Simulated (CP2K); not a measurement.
## A series of single points on SnP

System: SnP (I4mm, 2 atoms in the cell).
Method: Kohn-Sham DFT of a periodic cell, PBE, GTH-PBE with UZH-TZVP basis, no spin polarisation (CP2K 2026.2).

The 6 runs differ only in the geometry, by an even scaling of the cell at fixed fractional positions. The structure derives from a Materials Project entry.

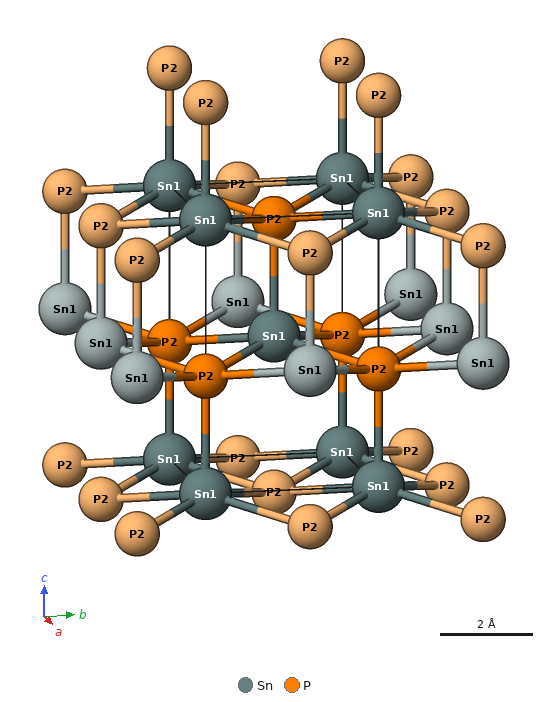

Figure 1. The structure of run 4 (ball-and-stick view of the cell 2 times as large as that of the calculation, set on its symmetry axes, seen slightly off an axis; neighbours outside the cell are drawn fainter; atoms are numbered from 1 in the order of the input).

### Input of run 4
```
&GLOBAL
  PROJECT snp_eos
  RUN_TYPE ENERGY_FORCE
  PRINT_LEVEL LOW
&END GLOBAL
&FORCE_EVAL
  METHOD QS
  STRESS_TENSOR ANALYTICAL
  &DFT
    BASIS_SET_FILE_NAME BASIS_MOLOPT_UZH
    POTENTIAL_FILE_NAME POTENTIAL_UZH
    WFN_RESTART_FILE_NAME previous-RESTART.kp
    &MGRID
      CUTOFF 450
      REL_CUTOFF 60
      NGRIDS 5
    &END MGRID
    &QS
      METHOD GPW
      EPS_DEFAULT 1.0E-10
    &END QS
    &KPOINTS
      SCHEME MONKHORST-PACK 10 10 10
      GAMMA_CENTERED T
      SYMMETRY T
      SYMMETRY_BACKEND SPGLIB
    &END KPOINTS
    &SCF
      SCF_GUESS RESTART
      EPS_SCF 1.0E-6
      MAX_SCF 100
      ADDED_MOS 10
      CHOLESKY OFF
      EPS_EIGVAL 1.0E-7
      &DIAGONALIZATION ON
        ALGORITHM STANDARD
      &END DIAGONALIZATION
      &MIXING ON
        METHOD BROYDEN_MIXING
        ALPHA 0.4
        BETA 1.5
        NBUFFER 8
      &END MIXING
      &SMEAR ON
        METHOD FERMI_DIRAC
        ELECTRONIC_TEMPERATURE [K] 580.226
      &END SMEAR
    &END SCF
    &XC
      &XC_FUNCTIONAL PBE
      &END XC_FUNCTIONAL
    &END XC
    &PRINT
      &KPOINTS ON
      &END KPOINTS
      &MULLIKEN ON
      &END MULLIKEN
      &MO ON
        ENERGIES T
        OCCUPATION_NUMBERS T
        &EACH
          QS_SCF 0
        &END EACH
        ADD_LAST NUMERIC
      &END MO
    &END PRINT
  &END DFT
  &SUBSYS
    &CELL
      ABC 4.0996745571 4.0996745571 4.0996745571
      ALPHA_BETA_GAMMA 123.7345664296 123.7345664290 83.6447641535
      PERIODIC XYZ
    &END CELL
    &COORD
      Sn  0.0027726126 0.0024809514 0.0000000000
      P   2.6018211986 2.3281261667 0.0000000000
    &END COORD
    &KIND Sn
      BASIS_SET TZVP-MOLOPT-PBE-GTH-q4
      POTENTIAL GTH-PBE-q4
    &END KIND
    &KIND P
      BASIS_SET TZVP-MOLOPT-PBE-GTH-q5
      POTENTIAL GTH-PBE-q5
    &END KIND
    &PRINT
      &ATOMIC_COORDINATES ON
      &END ATOMIC_COORDINATES
      &CELL ON
      &END CELL
      &SYMMETRY ON
      &END SYMMETRY
    &END PRINT
  &END SUBSYS
  &PRINT
    &FORCES ON
    &END FORCES
    &STRESS_TENSOR ON
    &END STRESS_TENSOR
  &END PRINT
&END FORCE_EVAL
```

Command:
```bash
OMP_NUM_THREADS=1 cp2k.psmp -i snp_eos.inp -o snp_eos.out
```

Lattice vectors (Å) and fractional positions of run 4:
```
   4.099675    0.000000    0.000000
   0.453803    4.074481    0.000000
  -2.276739   -2.037240    2.733760
Sn  0.000609  0.000609  0.000000
P   0.571392  0.571392  0.000000
```

Run 2 has the same physical settings and fractional positions; its lattice vectors (Å) are:
```
   4.017659    0.000000    0.000000
   0.444725    3.992969    0.000000
  -2.231192   -1.996485    2.679070
```

### Results, with one run withheld

```tsv
run	volume per atom (Å³)	free energy per atom, from the lowest run given (meV)	pressure (GPa)
1	21.042	54.56	8.56
2	21.489	?	?
3	21.937	18.28	4.57
4	22.832	1.95	1.39
5	23.280	0.00	0.04
6	23.728	1.62	−1.17
```

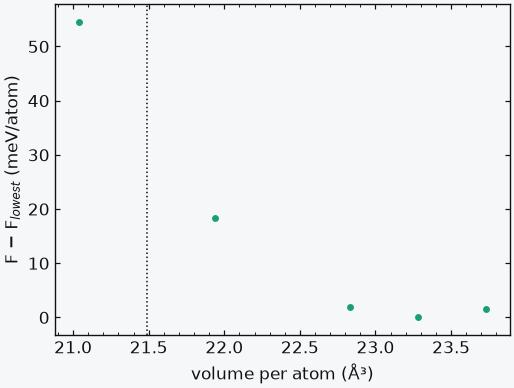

Figure 2. Free energy per atom of the runs given; the dotted line marks run 2.

What should run 2 give?

A cubic polynomial in V^(−2/3) (the Birch–Murnaghan form), fitted to the 5 runs given, misses them by under 0.01 meV per atom. With x = V^(−2/3) − 0.12536 Å⁻², it reads F = 5.4949 + 4013.3 x + 7.3812e+05 x² + 2.1186e+06 x³ (meV per atom). At run 2 it gives 33.66 meV per atom, and the run itself gives 33.64. The slope of the fit gives a pressure −dF/dV of 6.46 GPa there, and the run prints 6.46 GPa. The fit has its minimum at 23.293 Å³ per atom, where V d²F/dV² gives 66.2 GPa. Cell shape and fractional positions are held, so this is the stiffness under even scaling; the relaxed bulk modulus wasn't computed.

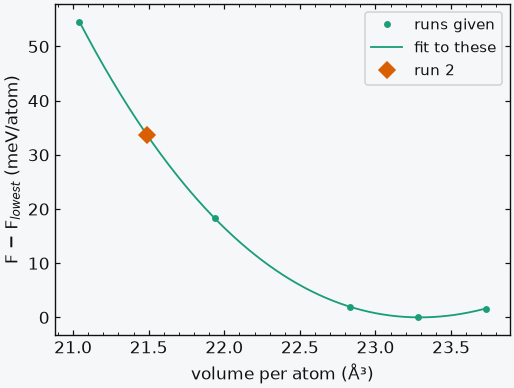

Figure 3. The fit and the withheld run.

### Some lines of the output (run 2)
```
[...]
 CELL| Volume [angstrom^3]:                                            42.978682
 CELL_REF| Volume [angstrom^3]:                                        42.978682
                        Smear method:                                FERMI_DIRAC
  Step     Update method      Time    Convergence         Total energy    Change
  Fermi energy:                                                 0.23509668754696
  Total energy:                                               -10.07727514615201
  Total energy (extrapolated to T->0):                        -10.07721453530118
 MO| E(Fermi):            0.235097 a.u.          6.397306 eV
 MO| Band gap:            0.219286 a.u.          5.967073 eV
 MO| Band gap:            0.183761 a.u.          5.000387 eV
 MO| Band gap:            0.250459 a.u.          6.815329 eV
```

Cost: 6 timed runs behind this (PBE single point; inputs of 2 atoms) took 23 to 26 s of wall time each (median 24 s), on one thread of Arm Neoverse V1. The hosts were shared, so the times are rough.
